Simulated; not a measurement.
System: BaTiO₃, space group Amm2 (No. 38).

Starting cell:
```yaml
crystal:
  lattice:
    - [4.00822, 0.00000, 0.00000]
    - [0.00000, 2.87328, 2.88592]
    - [0.00000, -2.87328, 2.88592]
  atoms:
    - { symbol: Ba, position: [0.00000, 0.00808, 0.00808] }
    - { symbol: Ti, position: [0.50000, 0.51971, 0.51971] }
    - { symbol: O, position: [0.00000, 0.49163, 0.49163] }
    - { symbol: O, position: [0.50000, 0.49381, 0.98300] }
    - { symbol: O, position: [0.50000, 0.98300, 0.49381] }
```

Calculation: one atom of a crystal moved along a line, all else fixed, by plane-wave density functional theory with PAW datasets, free energies less that of the undisturbed cell, pressure positive in compression; scalar-relativistic. Level: PBE+U, no spin polarisation.

wave cutoff 420 eV; k mesh 6×6×6; occupations Gaussian; smearing width 0.05 eV; k shift (0, 0, 0) (mesh steps); start relaxed; moved atom 2; direction (0, 0.6706, −0.7418) (Cartesian unit vector).

What does the calculation give for the energy change, force along the direction (sum over moved atoms) and pressure against displacement? The displacement takes the values −0.30, −0.18, 0.00, 0.12, 0.24 Å.

The energy rises on both sides of the starting structure, which is therefore the lowest of these points. The energy change is 0.9516 eV/cell at displacement −0.30 Å and 0.0918 eV/cell at 0.24 Å; the lowest computed point is at displacement 0.00 Å (0.0000 eV/cell), and no other minimum shows. The force along the direction (sum over moved atoms) falls from 8.93 eV/Å at displacement −0.30 Å to −0.59 eV/Å at 0.24 Å, and changes sign near 0.00 Å. The pressure goes from 11.7 GPa at displacement −0.30 Å to −0.9 GPa at 0.24 Å, not monotonically, with a low of −1.2 GPa at 0.12 Å, and changes sign near 0.00 Å.

```tsv
displacement (Å)	energy change (eV/cell)	force along the direction (sum over moved atoms) (eV/Å)	pressure (GPa)
-0.30	0.9516	8.93	11.7
-0.18	0.2412	3.44	5.1
0.00	0.0000	-0.01	0.0
0.12	0.0347	-0.43	-1.2
0.24	0.0918	-0.59	-0.9
```

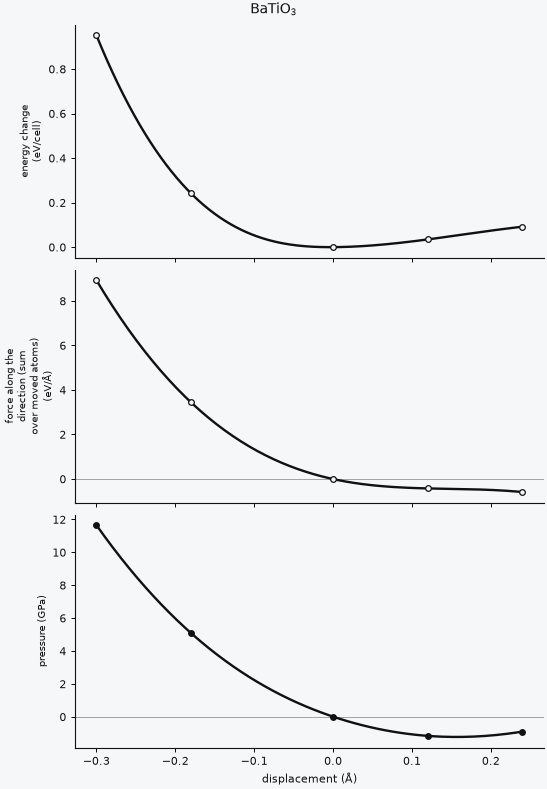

Time and hardware: 5 of the runs behind this (PBE+U single point; inputs of 5 atoms) took 17 to 24 s of wall time each (median 23 s), on one thread of Arm Neoverse V2. Launch command: `dft run input.yaml --threads 1 --pin off --max-ram 2560MiB --backend cpu --events-out ev --progress --plain --runs-dir out`. The hosts were shared with other jobs. The program was a development build.
